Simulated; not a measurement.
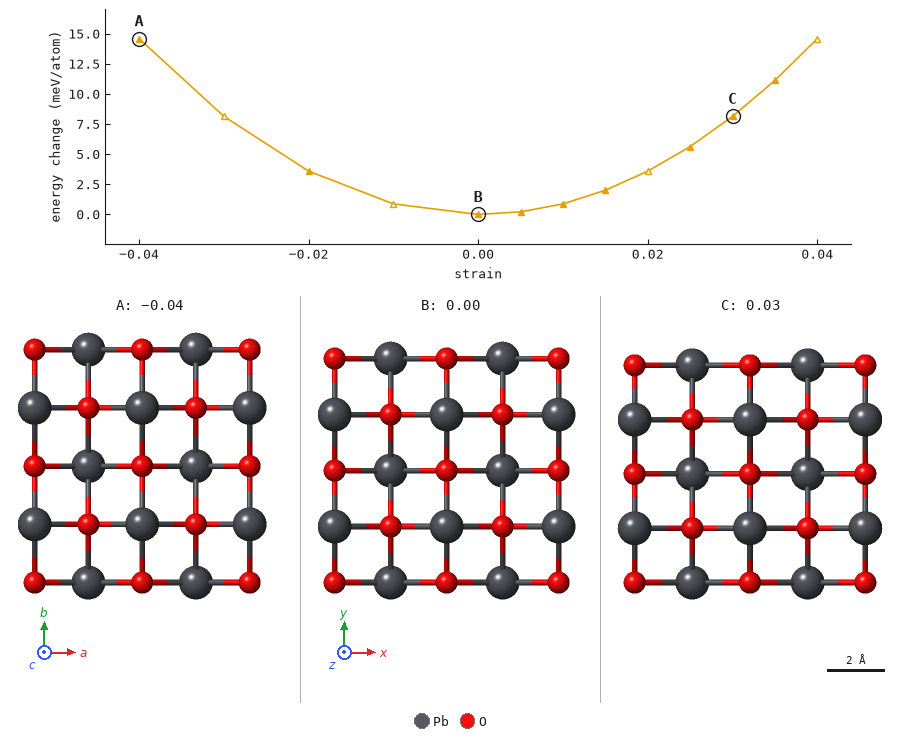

Energy scan for a crystal of PbO (P4/nmm), in which the cell is strained along x and oppositely along y, with the atoms kept at their fractional coordinates. x, y and z are the Cartesian axes of the input. The lettered frames are marked on the plot. Hollow markers are points alike by symmetry, not computed again. A ball-and-stick model of the cell of the calculation, repeated 2 × 2 × 2 with one cell outlined, seen along the c axis.

Level of theory: DFT PBEsol, scalar-relativistic, plane waves, PAW. (plane-wave cutoff 420 eV; k-point mesh 8 × 8 × 6; occupations gaussian; smearing width 0.05 eV; no spin polarisation). Energies (free energies at the smearing named) are counted from the cell as listed in its source, which wasn't relaxed.

> Read off the main features of the energy profile.

The lowest computed point lies at the strain 0.00 (0.0 meV/atom). At the ends of the scan the energy is 14.6 meV/atom (−0.04) and 14.6 meV/atom (0.04). The unrelaxed reference is under a pressure of 0.9 GPa. The distortion takes the space group from P4/nmm to Pmmn. At the strain −0.04 the cell of the drawing goes a 3.974 → 3.815 Å, b 3.974 → 4.133 Å.

Limits of the set-up: without a dispersion correction the spacing of layers or molecules that only dispersion holds together is unreliable.

Timing: 9 of the runs behind this (PBEsol single point; inputs of 4 atoms) took 7.5 to 16 s of wall time each (median 12 s), on one thread of Arm Neoverse V1. Launch command: `dft run input.yaml --threads 1 --pin off --max-ram 2560MiB --backend cpu --events-out ev --progress --plain --runs-dir out`. The hosts were shared, and the program was a development build.
